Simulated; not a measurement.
System: CoTe₂, space group P-3m1 (No. 164).

The given structure:
```yaml
crystal:
  lattice:
    - [3.75736, 0.00000, 0.00000]
    - [-1.87868, 3.25397, 0.00000]
    - [0.00000, 0.00000, 5.62776]
  atoms:
    - { symbol: Co, position: [0.00000, 0.00000, 0.00000] }
    - { symbol: Te, position: [0.66667, 0.33333, 0.76462] }
    - { symbol: Te, position: [0.33333, 0.66667, 0.23538] }
```

How it was computed, with an electronic-structure code: volume and cell lengths of one structure relaxed by several density functionals; plane waves with PAW datasets, Γ-centred k mesh. All runs: no spin polarisation.

- occupations: Gaussian
- smearing width: 0.1 eV

The space group named is that of the starting cell.

Describe the result: the volume by functional. The cases: PBEsol; PBE; PBE+D3(BJ).

PBE+D3(BJ) gives 21.57 Å³/atom, PBEsol 21.59 Å³/atom and PBE 23.16 Å³/atom.

```csv
functional,volume (Å³/atom)
PBEsol,21.59
PBE,23.16
PBE+D3(BJ),21.57
```

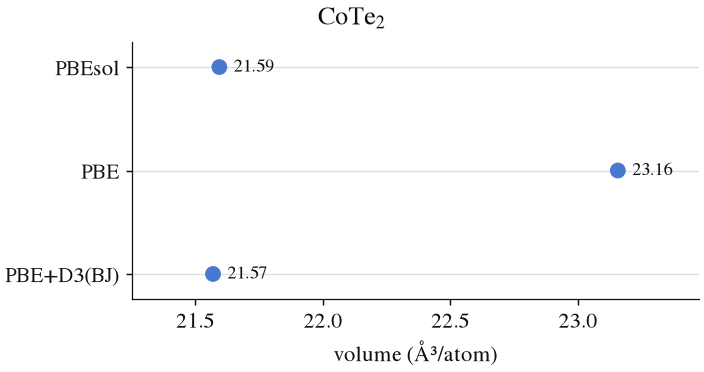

Note: no spin polarisation, a magnetic state may lie lower.

Wall times with 3 atoms in the input, where recorded: PBE+D3(BJ) cell relaxation, 65 s; PBEsol cell relaxation, 69 s; PBE cell relaxation, 76 s. They ran on one thread of AMD EPYC 9R45 (Zen 5). This isn't a like-for-like benchmark. The hosts were shared with other jobs. The program was a development build.
